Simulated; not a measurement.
System: BiBrO, space group P4/nmm (No. 129).

Structure:
```
CELL_PARAMETERS angstrom
3.88286 0.00000 0.00000
0.00000 3.88286 0.00000
0.00000 0.00000 7.88591
ATOMIC_POSITIONS crystal
Bi 0.00000 0.50000 0.15758
Bi 0.50000 0.00000 0.84242
Br 0.00000 0.50000 0.65169
Br 0.50000 0.00000 0.34831
O 0.00000 0.00000 0.00000
O 0.50000 0.50000 0.00000
```

How it was computed, with an electronic-structure code: optical phonons of an insulator on the approach to the zone centre along x, y and z with the field of polar modes, imaginary frequencies are negative, field response on a mesh refined by the program; plane waves with PAW datasets. Level: LDA, no spin polarisation.

wave cutoff 420 eV; k mesh 8×8×4; occupations fixed; pressure 0 GPa.

Predict the polar optical modes, transverse and longitudinal, for each direction of approach to the zone centre.

Along x the polar lines lie at 73.1, 101.3, 122.4, 284.9, 422.4, 460.9 cm⁻¹; along y the polar lines lie at 73.1, 101.3, 122.4, 284.9, 422.4, 460.9 cm⁻¹; along z the polar lines lie at 73.1, 284.9, 517.3 cm⁻¹ (lines above 2 % of the strongest).

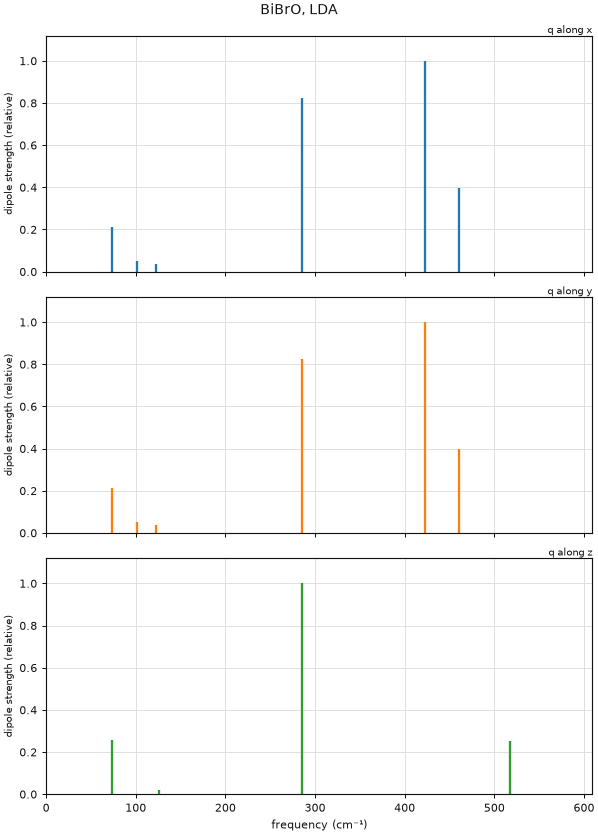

Each panel is scaled to its strongest line.

Timing: the LDA phonon run behind this took 13 min on 2 threads of Arm Neoverse V1, with a peak memory of 1.8 GiB. The command was `dft run input.yaml --threads 2 --pin off --max-ram 6144MiB --backend cpu --events-out ev --progress --plain --runs-dir out`. The host was shared, so the time is rough. The program was a development build.
